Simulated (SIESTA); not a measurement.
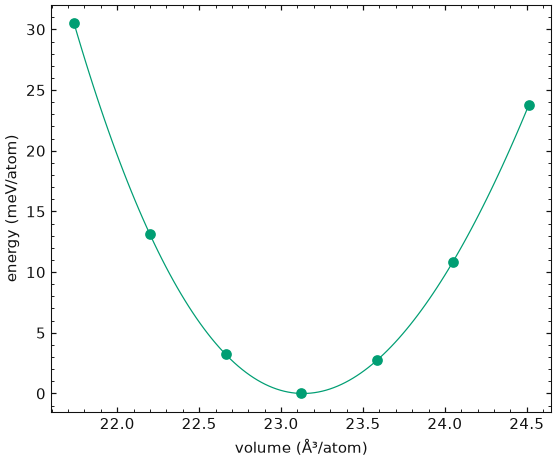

The picture above shows the energy against volume for La₂O₃, space group P321 (No. 150).

Cell as given: a = 6.370 Å, b = 6.370 Å, c = 3.290 Å, α = 90.00°, β = 90.00°, γ = 120.00°; 5 atoms.

Method: DFT in numerical atomic orbitals with pseudopotentials, no spin polarisation; energies at scaled volumes of the given cell, shape and fractions fixed, counted from the fit's minimum, third-order Birch-Murnaghan fit (SIESTA 5.4.2). Level: LDA.

- k mesh: 4×4×6
- occupations: Fermi–Dirac
- smearing width: 0.05 eV
- potentials: PseudoDojo 0.4 standard, converted to PSML, two zetas on semicore shells
- program settings: basis DZP, mesh cutoff 800 Ry

**Give the fitted equation-of-state parameters.**

A third-order Birch–Murnaghan fit gives V0 = 23.13 Å³/atom, B0 = 103 GPa and B′ = 4.5.

Keep in mind: mulliken charges mean little with such far-reaching orbitals; potentials made for another functional; the atomic fractions, and in a volume scan the shape, are frozen while scaling, which makes layered, chain and framework solids too stiff.

Run time: the LDA equation of state behind this (5 atoms in its input) took 18 min of wall time on one thread of AMD EPYC 7R43 (Zen 3). The host was shared with other jobs, which can slow a run.
